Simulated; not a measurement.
## Electronic structure of Sn16NO15 (cell with a defect) in real space

Input file:

```
crystal:
  lattice:
    - [7.7365256454, 0.0, -5.0662400767]
    - [-7.7365256454, 0.0, -5.0662400767]
    - [0.0, 7.7365256454, 5.0662400767]
  atoms:
    - { symbol: Sn, position: [0.2608455648, 0.7623710578, 0.2554751561], spin: 0.2 }
    - { symbol: Sn, position: [0.0106121558, 0.5106121558, 0.75] }
    - { symbol: Sn, position: [0.5057715073, 0.5137373531, 0.2503401502], spin: 0.2 }
    - { symbol: Sn, position: [0.0106121558, 0.0106121558, 0.25] }
    - { symbol: Sn, position: [0.7606121558, 0.7606121558, 0.75] }
    - { symbol: Sn, position: [0.2606121558, 0.2606121558, 0.75] }
    - { symbol: Sn, position: [0.7606121558, 0.2606121558, 0.25] }
    - { symbol: Sn, position: [0.5106121558, 0.0106121558, 0.75] }
    - { symbol: Sn, position: [0.2393878442, 0.4893878442, 0.5] }
    - { symbol: Sn, position: [0.9893878442, 0.2393878442, 0.0] }
    - { symbol: Sn, position: [0.4893878442, 0.2393878442, 0.5] }
    - { symbol: Sn, position: [0.9893878442, 0.7393878442, 0.5] }
    - { symbol: Sn, position: [0.7393878442, 0.4893878442, 0.0] }
    - { symbol: Sn, position: [0.2393878442, 0.9893878442, 0.0] }
    - { symbol: Sn, position: [0.748095859, 0.9998261048, 0.5046898926], spin: 0.2 }
    - { symbol: Sn, position: [0.4836683555, 0.7358151697, -0.0087417535], spin: 0.2 }
    - { symbol: "N", position: [0.4926017482, 0.7599444345, 0.2499191444], spin: 0.2 }
    - { symbol: O, position: [0.25, 0.5, 0.75] }
    - { symbol: O, position: [0.75, 0.5, 0.25] }
    - { symbol: O, position: [0.25, 1.0, 0.25] }
    - { symbol: O, position: [0.0, 0.75, 0.75] }
    - { symbol: O, position: [0.5, 0.25, 0.75] }
    - { symbol: O, position: [0.0, 0.25, 0.25] }
    - { symbol: O, position: [0.75, 1.0, 0.75] }
    - { symbol: O, position: [0.5, 0.5, 0.0] }
    - { symbol: O, position: [0.25, 0.25, 0.5] }
    - { symbol: O, position: [0.75, 0.25, 0.0] }
    - { symbol: O, position: [0.25, 0.75, 0.0] }
    - { symbol: O, position: [0.0, 0.5, 0.5] }
    - { symbol: O, position: [0.5, 1.0, 0.5] }
    - { symbol: O, position: [0.0, 0.0, 0.0] }
    - { symbol: O, position: [0.75, 0.75, 0.5] }
  host:
    lattice:
      - [3.8682628227, 0.0, 0.0]
      - [0.0, 3.8682628227, 0.0]
      - [0.0, 0.0, 5.0662400767]
    atoms:
      - { symbol: Sn, position: [0.0, 0.5, 0.2287756883] }
      - { symbol: Sn, position: [0.5, 0.0, 0.7712243117] }
      - { symbol: O, position: [0.5, 0.5, 0.0] }
      - { symbol: O, position: [0.0, 0.0, 0.0] }
basis:
  ecutwfc: 420
  xc_grid: 2
kpoints:
  mp_grid: { grid: [3, 3, 3], shift: [0.0, 0.0, 0.0] }
hamiltonian:
  xc: pbe
scf:
  occupations: { method: gaussian, width: 0.02 }
output:
  forces: true
  stress: false
  eigenvalues: true
  populations: true
  charged_corrections:
    defect_position: [0.5, 0.75, 0.25]
    epsilon: [[22.126, 0.0, 0.0], [0.0, 22.126, 0.0], [0.0, 0.0, 11.7743]]
  write_density: true
  write_potential: true
  elf: true
  volumetric_format: npy
magnetization:
  spin_polarized: true
relax:
  adjacent_minimum: "off"
  f_tol: 0.025
  max_steps: 45
```

Command:

```sh
dft run input.yaml --threads 4 --pin off --max-ram 10240MiB --backend cpu --events-out ev --progress --plain --runs-dir out
```

The fields are those of the run's last geometry, not of the input's.

The program warned that a starting moment wasn't kept; spin-polarised, but the moments vanished.

Method: DFT PBE, scalar-relativistic, plane waves, PAW.

The density is the valence pseudo-density of a PAW calculation; it isn't the true density close to the nuclei.

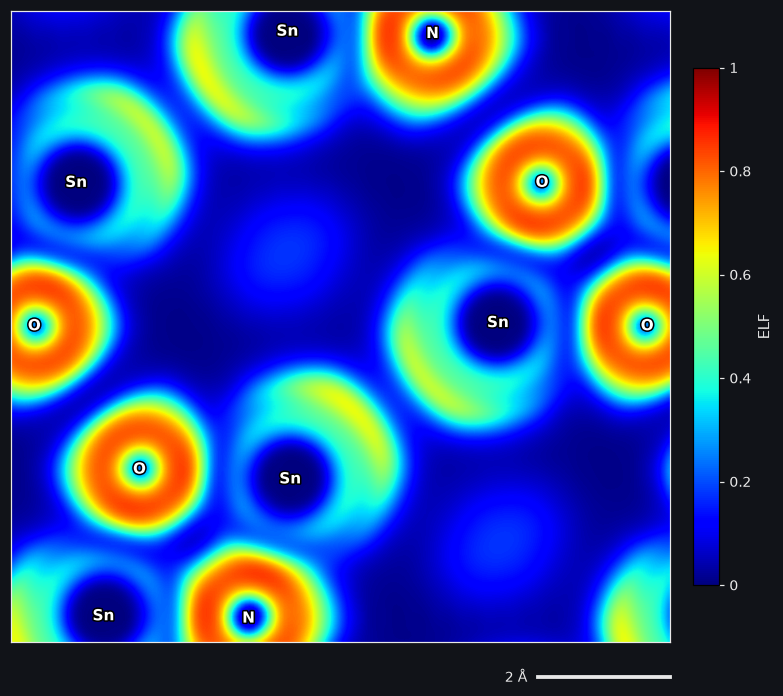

Figure 1. ELF on the (011̄) plane of the calculation cell.

Interpret the plot.

Answer. The section cuts through Sn, N and O sites.
Sn–N (2.19 Å): the ELF peaks at about 0.85 in the valence shell of N, 0.7 Å from its nucleus, and is about 0.30 at the midpoint.
Sn–O (2.22 Å): the ELF peaks at about 0.85 in the valence shell of O, 0.6 Å from its nucleus, and is about 0.20 at the midpoint: no shared electron pair shows on this line.
Sn–O (2.28 Å): the ELF peaks at about 0.85 in the valence shell of O, 0.6 Å from its nucleus, and is about 0.20 at the midpoint; no localised pair shows between them.

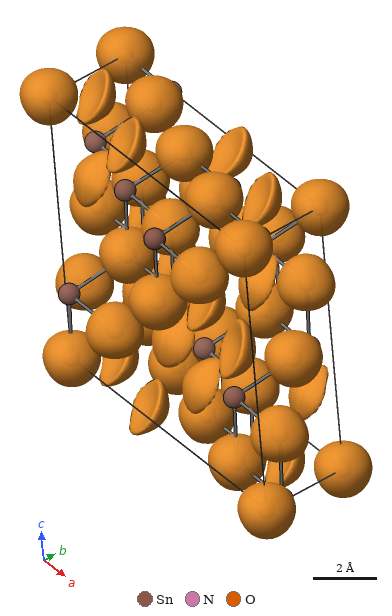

Figure 2. Isosurface of the ELF at 0.6 (orange), seen slightly off an axis. Core shells and regions of very low density are left out. Sticks mark near contacts.

What do the ELF domains correspond to?

Answer. The ELF exceeds this value in 16 lobes on Sn, pointing away from the bonds (lone pairs), one region wrapped around N (its valence shell) and 15 regions wrapped around O (the valence shell of each), counted in one cell of 32 atoms. Regions shared between cells count once.

Does the calculation make it a metal, or give it a gap?

Answer. It has no gap at the Fermi level at this level of theory.

Run time: the PBE relaxation behind this (32 atoms in its input) needed 24 min on 4 threads of Arm Neoverse V1, with a peak memory of 3.8 GiB. The machine was shared, so the time is rough. The program was a development build.
